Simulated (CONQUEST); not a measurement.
**Energy of ZnPt along an even scaling of the cell**

System: ZnPt (P4/mmm, 2 atoms in the cell).
Method: Kohn-Sham DFT of a periodic cell, PBE, PseudoDojo NC PBE, no spin polarisation (CONQUEST 1.3).

The 7 runs differ only in the geometry, by an even scaling of the cell at fixed fractional positions. The structure derives from an entry of the Crystallography Open Database.

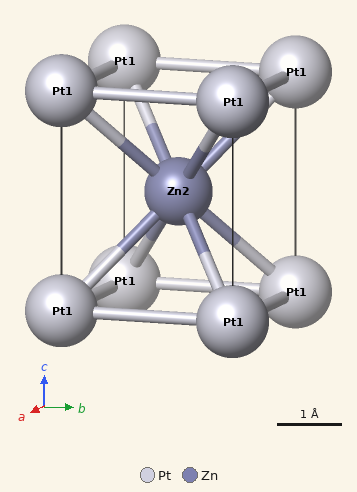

Figure 1. The structure of run 4 (ball-and-stick view of the cell of the calculation, seen slightly off an axis; atoms are numbered from 1 in the order of the input).

## Input of run 4
```
IO.Title ZnPt
IO.Coordinates coords.dat
IO.FractionalAtomicCoords T
IO.Iprint 2
IO.Iprint_init 1
General.NumberOfSpecies 2
General.PseudopotentialType hamann
AtomMove.TypeOfRun static
AtomMove.FullStress T
Grid.PointsAlongX 32
Grid.PointsAlongY 32
Grid.PointsAlongZ 36
DM.SolutionMethod diagon
Diag.MPMesh T
Diag.GammaCentred T
Diag.MPMeshX 9
Diag.MPMeshY 9
Diag.MPMeshZ 8
Diag.kT 0.00183747
minE.SCTolerance 1e-6
SC.MaxIters 100
IO.AtomChargeOutput T
%block ChemicalSpeciesLabel
1 195.080 Pt
2 65.390 Zn
%endblock
```

Command:
```bash
Conquest
```

Lattice vectors (Å) and fractional positions of run 4:
```
   2.864000    0.000000    0.000000
   0.000000    2.864000    0.000000
   0.000000    0.000000    3.510000
Pt  0.000000  0.000000  0.000000
Zn  0.500000  0.500000  0.500000
```

Run 6 has the same physical settings and fractional positions; its lattice vectors (Å) are:
```
   2.901689    0.000000    0.000000
   0.000000    2.901689    0.000000
   0.000000    0.000000    3.556190
```

## Results, with one run withheld

```csv
run,volume per atom (Å³),"free energy per atom, from the lowest run given (meV)",pressure (GPa)
1,13.532,66.10,18.86
2,13.820,37.01,13.78
3,14.107,16.66,9.08
4,14.395,4.75,4.36
5,14.683,0.00,1.11
6,14.971,?,?
7,15.259,8.15,−4.97
```

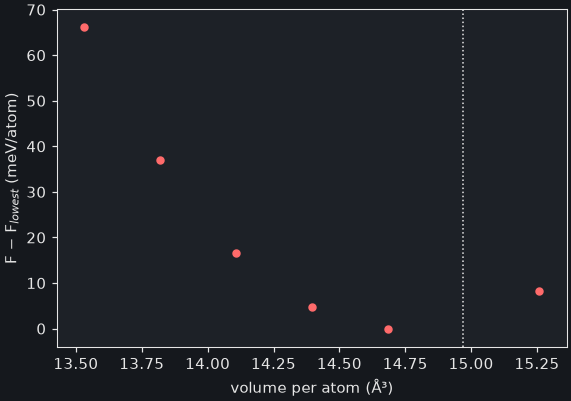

Figure 2. Free energy per atom of the runs given; the dotted line marks run 6.

What should run 6 give?

A cubic polynomial in V^(−2/3) (the Birch–Murnaghan form), fitted to the 6 runs given, misses them by at most 0.17 meV per atom. With x = V^(−2/3) − 0.16989 Å⁻², it reads F = 8.6576 + 4900 x + 6.8196e+05 x² + 3.2187e+06 x³ (meV per atom). At run 6 it gives 1.29 meV per atom, and the run itself gives 1.34. The slope of the fit gives a pressure −dF/dV of −2.36 GPa there, and the run prints −2.23 GPa. The two needn't agree exactly: the fit is approximate, and the printed stress carries an error of its own. The fit has its minimum at 14.759 Å³ per atom, where V d²F/dV² gives 172 GPa. Cell shape and fractional positions are held, so this is the stiffness under even scaling; the relaxed bulk modulus wasn't computed.

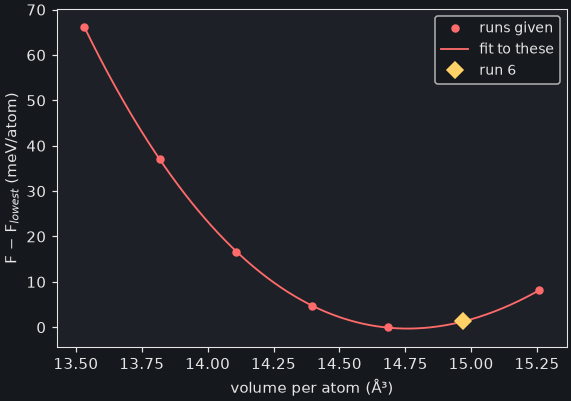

Figure 3. The fit and the withheld run.

## Some lines of the output (run 6)
```
[...]
          DFT Total Energy                 :      -339.652906024509548 Ha
          Free Energy (E-TS)               :      -339.653880997685519 Ha
          DFT Total Energy                 :      -339.653158001574639 Ha
          Free Energy (E-TS)               :      -339.653751129309910 Ha
          DFT Total Energy                 :      -339.653367813011812 Ha
          Free Energy (E-TS)               :      -339.653670887904525 Ha
          DFT Total Energy                 :      -339.653550535127749 Ha
          Free Energy (E-TS)               :      -339.653670099523936 Ha
          DFT Total Energy                 :      -339.653550337765864 Ha
          Free Energy (E-TS)               :      -339.653670097765826 Ha
          DFT Total Energy                 :      -339.653550347083296 Ha
      | Free Energy as E-TS      =      -339.653670097765826 Ha
      |* DFT total energy        =      -339.653550347083296 Ha
    force: Average pressure:     -2.23493491 GPa
```

Notes: Spin–orbit coupling is left out, which matters for Pt. With a small basis of atomic orbitals these values can differ much from converged plane-wave results.

Run times: 7 timed runs behind this (PBE equation of state) took 72 to 83 s of wall time each (median 74 s), on one thread of Intel Xeon Platinum 8488C (Sapphire Rapids). The hosts were shared with other jobs, which can slow a run.
